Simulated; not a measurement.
Scan of the smearing width.
System: Al3Ru2 (I4/mmm, 5 atoms in the cell).
Method: DFT PBE, scalar-relativistic, plane waves, PAW; cutoff 420 eV, 16×16×16 k-mesh, Gaussian smearing.
ΔE is the free energy less its value at the smallest setting, 0.02 eV.
Values: 0.3 eV, 0.2 eV, 0.1 eV and 0.02 eV.

### How do the results converge (to 1 meV/atom)?

The free energy is within 1 meV/atom of the smallest setting's value from 0.1 eV down. It is off by −5.8 meV/atom at 0.3 eV and −2.5 meV/atom at 0.2 eV. The free energy falls with the width because it holds the −TS term of the fractional occupations.

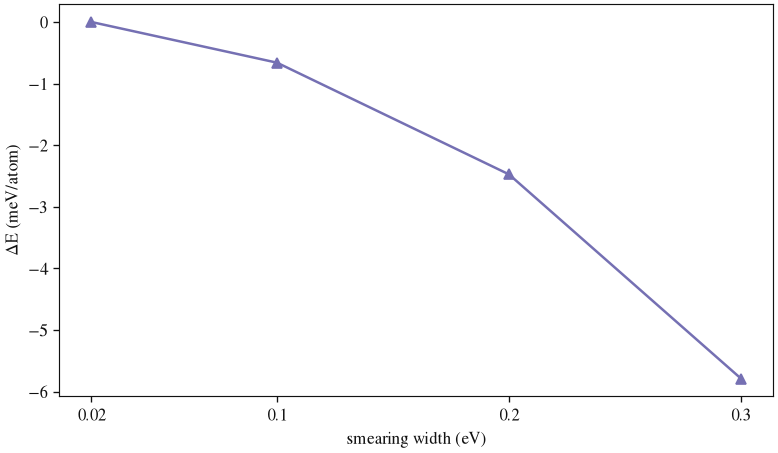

Run times: 4 timed runs behind this (PBE single point; inputs of 5 atoms) needed 22 to 36 s of wall time each, on one thread of Arm Neoverse V1 or Intel Xeon at 2.7 GHz. The hosts were shared, and the program was a development build.
